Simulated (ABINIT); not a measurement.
## Hubbard response calculation, with input and output: SrVO₃ (part 1 of 4)

The run: hubbard response calculation of SrVO₃ (Pm-3m, 5 atoms in the cell). Method and program: Kohn-Sham DFT of a periodic cell, LDA, DFT+U, JTH PAW LDA v2.0, spin-polarised (ABINIT 10.8.3).

The structure derives from an entry of the Crystallography Open Database.

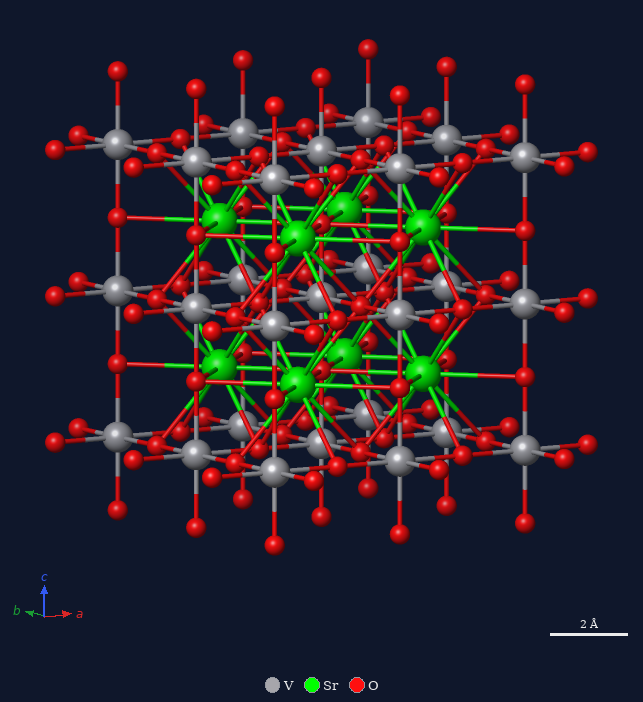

*The input geometry (ball-and-stick view of the cell of the calculation, repeated 2 × 2 × 2, seen at an oblique angle; bonded neighbours outside the cell are drawn too).*

### Summary

| quantity | value |
| --- | --- |
| outcome | converged |
| space group (tolerance 0.01 Å) | Pm-3m (221) |
| electrons treated | 41 |
| free energy | −4138.1197 eV |
| Fermi energy of the self-consistent step | 8.035 eV |
| gap on the k-point mesh | none (metallic) |
| net moment of the cell | 0.62 μB |
| pressure | −9.34 GPa |
| largest force (length of the vector) | under 0.001 eV/Å |
| hardware | 1 thread of Arm Neoverse V1, 24 GiB of memory available, shared host |
| wall time | 8.5 min |
| peak memory | 0.17 GiB |

### Remarks

Points of doubt noted for this run: cell small for linear response. The cell is under a tension of 9.3 GPa at this level, so it is not at its volume of zero pressure.

### The input
```
# Datasets
ndtset 3

# Pseudopotentials
pp_dirpath "./"
pseudos "V.LDA_PW-JTH.xml, Sr.LDA_PW-JTH.xml, O.LDA_PW-JTH.xml"

# Structure
acell 3*1.0
rprim
     7.2582490721     0.0000000000     0.0000000000
     0.0000000000     7.2582490721     0.0000000000
     0.0000000000     0.0000000000     7.2582490721
ntypat 3
znucl 23 38 8
natom 5
typat 1 2 3 3 3
xred
            0.0            0.0            0.0
            1/2            1/2            1/2
            0.0            0.0            1/2
            0.0            1/2            0.0
            1/2            0.0            0.0

# Plane-wave basis
ecut 23.0
pawecutdg 45.0

# k points
kptopt 2
ngkpt 4 4 4
nshiftk 1
shiftk 0.0 0.0 0.0

# Exchange and correlation
ixc 7

# Bands and occupations
nband 26
occopt 3
tsmear 0.05 eV

# Spin
nsppol 2
spinat
     0.0000000000     0.0000000000     2.0000000000
     0.0000000000     0.0000000000     0.0000000000
     0.0000000000     0.0000000000     0.0000000000
     0.0000000000     0.0000000000     0.0000000000
     0.0000000000     0.0000000000     0.0000000000
nsym 1

# DFT+U
usepawu 1
lpawu 2 -1 -1
upawu 0.0 0.0 0.0 eV
jpawu 0.0 0.0 0.0 eV
dmatpuopt 3

# SCF cycle
nstep 120
tolvrs 1.0e-9

# Output
prteig 0
prtebands 0
prtden 0
prtwf 0

# Linear response
irdwfk 1
macro_uj 1
pawujat 1
pawujv1 -0.1 eV
pawujv2 0.05 eV
pawujv3 0.1 eV
```

### File gs.abi
```
# Pseudopotentials
pp_dirpath "./"
pseudos "V.LDA_PW-JTH.xml, Sr.LDA_PW-JTH.xml, O.LDA_PW-JTH.xml"

# Structure
acell 3*1.0
rprim
     7.2582490721     0.0000000000     0.0000000000
     0.0000000000     7.2582490721     0.0000000000
     0.0000000000     0.0000000000     7.2582490721
ntypat 3
znucl 23 38 8
natom 5
typat 1 2 3 3 3
xred
            0.0            0.0            0.0
            1/2            1/2            1/2
            0.0            0.0            1/2
            0.0            1/2            0.0
            1/2            0.0            0.0

# Plane-wave basis
ecut 23.0
pawecutdg 45.0

# k points
kptopt 2
ngkpt 4 4 4
nshiftk 1
shiftk 0.0 0.0 0.0

# Exchange and correlation
ixc 7

# Bands and occupations
nband 26
occopt 3
tsmear 0.05 eV

# Spin
nsppol 2
spinat
     0.0000000000     0.0000000000     2.0000000000
     0.0000000000     0.0000000000     0.0000000000
     0.0000000000     0.0000000000     0.0000000000
     0.0000000000     0.0000000000     0.0000000000
     0.0000000000     0.0000000000     0.0000000000
nsym 1

# DFT+U
usepawu 1
lpawu 2 -1 -1
upawu 0.0 0.0 0.0 eV
jpawu 0.0 0.0 0.0 eV
dmatpuopt 3

# SCF cycle
nstep 120
tolvrs 1.0e-9

# Output
prteig 0
prtebands 0
prtden 0
```

Launched with:
```bash
abinit gs.abi > log 2>&1
ln -s gso_WFK runi_DS1_WFK
ln -s gso_WFK runi_DS2_WFK
ln -s gso_WFK runi_DS3_WFK
abinit run.abi > log 2>&1
lruj runo_DS1_LRUJ.nc runo_DS2_LRUJ.nc runo_DS3_LRUJ.nc > lruj.log 2>&1
```

### What the program printed
```
.Version 10.8.3 of ABINIT
 DATASET    1 : space group P1 (#  1); Bravais aP (primitive triclinic)
================================================================================
 Values of the parameters that define the memory need for DATASET  1.
     intxc =       0    ionmov =       0      iscf =      17    lmnmax =      18
     lnmax =       6     mgfft =      32  mpssoang =       3    mqgrid =    3001
     natom =       5  nloc_mem =       2    nspden =       2   nspinor =       1
    nsppol =       2      nsym =       1    n1xccc =       1    ntypat =       3
    occopt =       3   xclevel =       1
       mpw =        2028          nfft =       32768          nkpt =          36
 PAW method is used; the additional fine FFT grid is defined by:
   mgfftf=        45    nfftf =     91125
================================================================================
================================================================================

 DATASET    2 : space group P1 (#  1); Bravais aP (primitive triclinic)
================================================================================
 Values of the parameters that define the memory need for DATASET  2.
     intxc =       0    ionmov =       0      iscf =      17    lmnmax =      18
     lnmax =       6     mgfft =      32  mpssoang =       3    mqgrid =    3001
     natom =       5  nloc_mem =       2    nspden =       2   nspinor =       1
    nsppol =       2      nsym =       1    n1xccc =       1    ntypat =       3
    occopt =       3   xclevel =       1
       mpw =        2028          nfft =       32768          nkpt =          36
 PAW method is used; the additional fine FFT grid is defined by:
   mgfftf=        45    nfftf =     91125
================================================================================
================================================================================

 DATASET    3 : space group P1 (#  1); Bravais aP (primitive triclinic)
================================================================================
 Values of the parameters that define the memory need for DATASET  3.
     intxc =       0    ionmov =       0      iscf =      17    lmnmax =      18
     lnmax =       6     mgfft =      32  mpssoang =       3    mqgrid =    3001
     natom =       5  nloc_mem =       2    nspden =       2   nspinor =       1
    nsppol =       2      nsym =       1    n1xccc =       1    ntypat =       3
    occopt =       3   xclevel =       1
       mpw =        2028          nfft =       32768          nkpt =          36
 PAW method is used; the additional fine FFT grid is defined by:
   mgfftf=        45    nfftf =     91125
================================================================================
================================================================================

--------------------------------------------------------------------------------
------------- Echo of variables that govern the present computation ------------
--------------------------------------------------------------------------------
 -outvars: echo values of preprocessed input variables --------
            acell      1.0000000000E+00  1.0000000000E+00  1.0000000000E+00 Bohr
              amu      5.09415000E+01  8.76200000E+01  1.59994000E+01
         atvshift1      -0.00367   -0.00367   -0.00367   -0.00367   -0.00367
                        -0.00367   -0.00367   -0.00367   -0.00367   -0.00367
                         0.00000    0.00000    0.00000    0.00000    0.00000
                         0.00000    0.00000    0.00000    0.00000    0.00000
                         0.00000    0.00000    0.00000    0.00000    0.00000
                         0.00000    0.00000    0.00000    0.00000    0.00000
                         0.00000    0.00000    0.00000    0.00000    0.00000
                         0.00000    0.00000    0.00000    0.00000    0.00000
                         0.00000    0.00000    0.00000    0.00000    0.00000
                         0.00000    0.00000    0.00000    0.00000    0.00000
         atvshift2       0.00184    0.00184    0.00184    0.00184    0.00184
                         0.00184    0.00184    0.00184    0.00184    0.00184
                         0.00000    0.00000    0.00000    0.00000    0.00000
                         0.00000    0.00000    0.00000    0.00000    0.00000
                         0.00000    0.00000    0.00000    0.00000    0.00000
                         0.00000    0.00000    0.00000    0.00000    0.00000
                         0.00000    0.00000    0.00000    0.00000    0.00000
                         0.00000    0.00000    0.00000    0.00000    0.00000
                         0.00000    0.00000    0.00000    0.00000    0.00000
                         0.00000    0.00000    0.00000    0.00000    0.00000
         atvshift3       0.00367    0.00367    0.00367    0.00367    0.00367
                         0.00367    0.00367    0.00367    0.00367    0.00367
                         0.00000    0.00000    0.00000    0.00000    0.00000
                         0.00000    0.00000    0.00000    0.00000    0.00000
                         0.00000    0.00000    0.00000    0.00000    0.00000
                         0.00000    0.00000    0.00000    0.00000    0.00000
                         0.00000    0.00000    0.00000    0.00000    0.00000
                         0.00000    0.00000    0.00000    0.00000    0.00000
                         0.00000    0.00000    0.00000    0.00000    0.00000
                         0.00000    0.00000    0.00000    0.00000    0.00000
           diemix      4.50000000E-01
        dmatpuopt           3
             ecut      2.30000000E+01 Hartree
           irdwfk           1
              ixc           7
           jdtset        1    2    3
           kptopt           2
         kptrlatt        4    0    0      0    4    0      0    0    4
          kptrlen      2.90329963E+01
            lpawu           2      -1      -1
         macro_uj        1
            natom           5
            nband          26
        natvshift        5
           ndtset           3
            ngfft          32      32      32
          ngfftdg          45      45      45
             nkpt          36
           nspden           2
           nsppol           2
            nstep         120
             nsym           1
           ntypat           3
           occopt           3
        pawecutdg      4.50000000E+01 Hartree
           pawujv1    -3.6749322176E-03 Hartree
           pawujv2     1.8374661088E-03 Hartree
           pawujv3     3.6749322176E-03 Hartree
           prtden           0
        prtebands           0
           prteig           0
            prtwf           0
            rprim      7.2582490721E+00  0.0000000000E+00  0.0000000000E+00
                       0.0000000000E+00  7.2582490721E+00  0.0000000000E+00
                       0.0000000000E+00  0.0000000000E+00  7.2582490721E+00
          spgroup           1
           spinat      0.0000000000E+00  0.0000000000E+00  2.0000000000E+00
                       0.0000000000E+00  0.0000000000E+00  0.0000000000E+00
                       0.0000000000E+00  0.0000000000E+00  0.0000000000E+00
                       0.0000000000E+00  0.0000000000E+00  0.0000000000E+00
                       0.0000000000E+00  0.0000000000E+00  0.0000000000E+00
           tolvrs      1.00000000E-09
           tsmear      1.83746611E-03 Hartree
            typat      1  2  3  3  3
          usepawu           1
           useylm           1
           xangst      0.0000000000E+00  0.0000000000E+00  0.0000000000E+00
                       1.9204499987E+00  1.9204499987E+00  1.9204499987E+00
                       0.0000000000E+00  0.0000000000E+00  1.9204499987E+00
                       0.0000000000E+00  1.9204499987E+00  0.0000000000E+00
                       1.9204499987E+00  0.0000000000E+00  0.0000000000E+00
            xcart      0.0000000000E+00  0.0000000000E+00  0.0000000000E+00
                       3.6291245361E+00  3.6291245361E+00  3.6291245361E+00
                       0.0000000000E+00  0.0000000000E+00  3.6291245361E+00
                       0.0000000000E+00  3.6291245361E+00  0.0000000000E+00
                       3.6291245361E+00  0.0000000000E+00  0.0000000000E+00
             xred      0.0000000000E+00  0.0000000000E+00  0.0000000000E+00
                       5.0000000000E-01  5.0000000000E-01  5.0000000000E-01
                       0.0000000000E+00  0.0000000000E+00  5.0000000000E-01
                       0.0000000000E+00  5.0000000000E-01  0.0000000000E+00
                       5.0000000000E-01  0.0000000000E+00  0.0000000000E+00
            znucl       23.00000   38.00000    8.00000

================================================================================

 chkinp: Checking input parameters for consistency, jdtset=   1.

 chkinp: Checking input parameters for consistency, jdtset=   2.

 chkinp: Checking input parameters for consistency, jdtset=   3.

================================================================================
== DATASET  1 ==================================================================

--- !DatasetInfo
iteration_state: {dtset: 1, }
dimensions: {natom: 5, nkpt: 36, mband: 26, nsppol: 2, nspinor: 1, nspden: 2, mpw: 2028, }
cutoff_energies: {ecut:  23.0, pawecutdg:  45.0, }
electrons: {nelect:   4.10000000E+01, charge:   0.00000000E+00, occopt:   3.00000000E+00, tsmear:   1.83746611E-03, }
meta: {optdriver: 0, ionmov: 0, optcell: 0, iscf: 17, paral_kgb: 0, }
...

 Exchange-correlation functional for the present dataset will be:
  LDA: Perdew-Wang 92 LSD fit to Ceperley-Alder data - ixc=7
  J.P.Perdew and Y.Wang, PRB 45, 13244 (1992)

 Real(R)+Recip(G) space primitive vectors, cartesian coordinates (Bohr,Bohr^-1):
 R(1)=  7.2582491  0.0000000  0.0000000  G(1)=  0.1377743  0.0000000  0.0000000
 R(2)=  0.0000000  7.2582491  0.0000000  G(2)=  0.0000000  0.1377743  0.0000000
 R(3)=  0.0000000  0.0000000  7.2582491  G(3)=  0.0000000  0.0000000  0.1377743
 Unit cell volume ucvol=  3.8238038E+02 bohr^3
 Angles (23,13,12)=  9.00000000E+01  9.00000000E+01  9.00000000E+01 degrees

 Coarse grid specifications (used for wave-functions):

 getcut: wavevector=  0.0000  0.0000  0.0000  ngfft=  32  32  32
         ecut(hartree)=     23.000   => boxcut(ratio)=   2.04216

 Fine grid specifications (used for densities):

 getcut: wavevector=  0.0000  0.0000  0.0000  ngfft=  45  45  45
         ecut(hartree)=     45.000   => boxcut(ratio)=   2.00747

--- Pseudopotential description ------------------------------------------------
- pspini: atom type   1  psp file is ./V.LDA_PW-JTH.xml
 Pseudopotential format is: paw10
 basis_size (lnmax)=  6 (lmn_size= 18), orbitals=   0   0   1   1   2   2
 Spheres core radius: rc_sph= 2.21062609
 Shapefunction is BESSEL type: shapef(r,l)=aa(1,l)*jl(q(1,l)*r)+aa(2,l)*jl(q(2,l)*r)
 Radius for shape functions =  2.01138968
 Compensation charge density is not taken into account in XC energy/potential

- pspini: atom type   2  psp file is ./Sr.LDA_PW-JTH.xml
 Pseudopotential format is: paw10
 basis_size (lnmax)=  6 (lmn_size= 18), orbitals=   0   0   1   1   2   2
 Spheres core radius: rc_sph= 2.20669967
 Shapefunction is SIN type: shapef(r)=[sin(pi*r/rshp)/(pi*r/rshp)]**2
 Radius for shape functions =  1.70850426
 Compensation charge density is not taken into account in XC energy/potential

- pspini: atom type   3  psp file is ./O.LDA_PW-JTH.xml
 Pseudopotential format is: paw10
 basis_size (lnmax)=  4 (lmn_size=  8), orbitals=   0   0   1   1
 Spheres core radius: rc_sph= 1.41465230
 Shapefunction is SIN type: shapef(r)=[sin(pi*r/rshp)/(pi*r/rshp)]**2
 Radius for shape functions =  1.20231231
 Compensation charge density is not taken into account in XC energy/potential

   2.41152588E+03                                ecore*ucvol(ha*bohr**3)
--------------------------------------------------------------------------------

-inwffil : will read wavefunctions from disk file runi_DS1_WFK

 ******************************************
 DFT+U Method used: FLL
 ******************************************

================================================================================

--- !BeginCycle
iteration_state: {dtset: 1, }
solver: {iscf: 17, nstep: 120, nline: 4, wfoptalg: 10, }
tolerances: {tolvrs: 1.00E-09, }
...

     iter   Etot(hartree)      deltaE(h)  residm     nres2   difmagsph maxmagsph
 ETOT  1  -152.08256251167    -1.521E+02 1.425E-04 2.544E-02 5.278E-01 5.278E-01
 ETOT  2  -152.08254367612     1.884E-05 1.823E-04 1.954E-02 3.370E-04 5.280E-01
 ETOT  3  -152.08251604523     2.763E-05 1.814E-04 7.733E-04 1.766E-04 5.279E-01
 ETOT  4  -152.08251938758    -3.342E-06 1.929E-04 1.283E-03 2.369E-04 5.277E-01
 ETOT  5  -152.08251792922     1.458E-06 1.844E-04 4.500E-04 6.547E-05 5.278E-01
 ETOT  6  -152.08251729282     6.364E-07 1.880E-04 3.488E-05 5.998E-05 5.278E-01
 ETOT  7  -152.08251725661     3.621E-08 1.653E-04 2.619E-06 1.134E-05 5.278E-01
 ETOT  8  -152.08251725625     3.606E-10 1.609E-04 8.931E-07 5.299E-07 5.278E-01
 ETOT  9  -152.08251725513     1.116E-09 1.328E-04 4.238E-08 1.272E-06 5.278E-01
 ETOT 10  -152.08251725511     2.160E-11 1.246E-04 1.855E-09 1.883E-07 5.278E-01
 ETOT 11  -152.08251725513    -1.535E-11 9.809E-05 8.355E-09 1.619E-06 5.278E-01
 ETOT 12  -152.08251725511     1.290E-11 8.955E-05 1.278E-10 5.038E-07 5.278E-01

 At SCF step   12       nres2   =  1.28E-10 < tolvrs=  1.00E-09 =>converged.

 Cartesian components of stress tensor (hartree/bohr^3)
  sigma(1 1)=  3.23709072E-04  sigma(3 2)=  6.48277504E-12
  sigma(2 2)=  3.23709096E-04  sigma(3 1)= -2.04348485E-12
  sigma(3 3)=  3.23709086E-04  sigma(2 1)=  9.49807717E-13
```
